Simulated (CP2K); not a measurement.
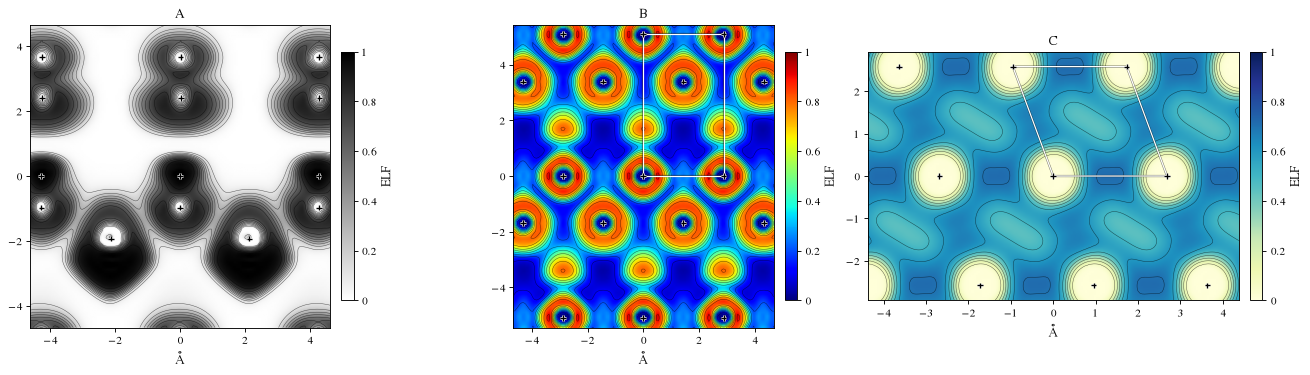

The electron localisation function of 3 systems, each on a plane through atoms (crosses mark nuclei in the plane).

The calculation used CP2K, Kohn-Sham DFT of a periodic cell, PBE, GTH-PBE with UZH-TZVP basis.

System 1: TaN, the (110) plane of the conventional cell. Space group P-6m2.

```yaml
crystal:
  lattice:
    - [2.93800, 0.00000, 0.00000]
    - [-1.46900, 2.54438, 0.00000]
    - [0.00000, 0.00000, 2.88300]
  atoms:
    - { symbol: Ta, position: [0.00000, 0.00000, 0.50000] }
    - { symbol: N, position: [0.66667, 0.33333, 0.00000] }
```

System 2: Al, the (001) plane of the conventional cell. Space group P-1; a structure from a database of computed crystals, not necessarily the ambient phase; changed on purpose from its base cell (cell strained at random at fixed volume); computed pressure about 4 GPa in this cell.

System 3: HPbNO$_{4}$, the (011) plane of the conventional cell. Space group P1; a generated structure, not necessarily the stable one; not relaxed (largest force 0.5 eV/Å).

Q: Which map belongs to which system?

A: Panel A is system 3, HPbNO$_{4}$: the plane holds H, Pb, N and O. O–H (0.97 Å): the ELF climbs to about 1 towards the hydrogen, as it does in any bond to H: a covalent bond by its length. Panel B is system 1, TaN: the plane holds Ta and N. Ta–N (2.23 Å): the ELF peaks at about 0.85 in the valence shell of N, 0.6 Å from its nucleus, and is about 0.20 at the midpoint; no shared electron pair shows on this line. Panel C is system 2, Al: the plane holds Al. Al–Al (2.69 Å): the ELF peaks at about 0.70 between the atoms.

Cost: 3 timed runs behind this took 35 s to 2.7 min of wall time each, on 1 to 4 threads of AMD EPYC 9R45 (Zen 5) or Intel Xeon Platinum 8488C (Sapphire Rapids). Launch command of the longest: `OMP_NUM_THREADS=1 cp2k.psmp -i tan_scf.inp -o tan_scf.out`. The hosts were shared with other jobs.
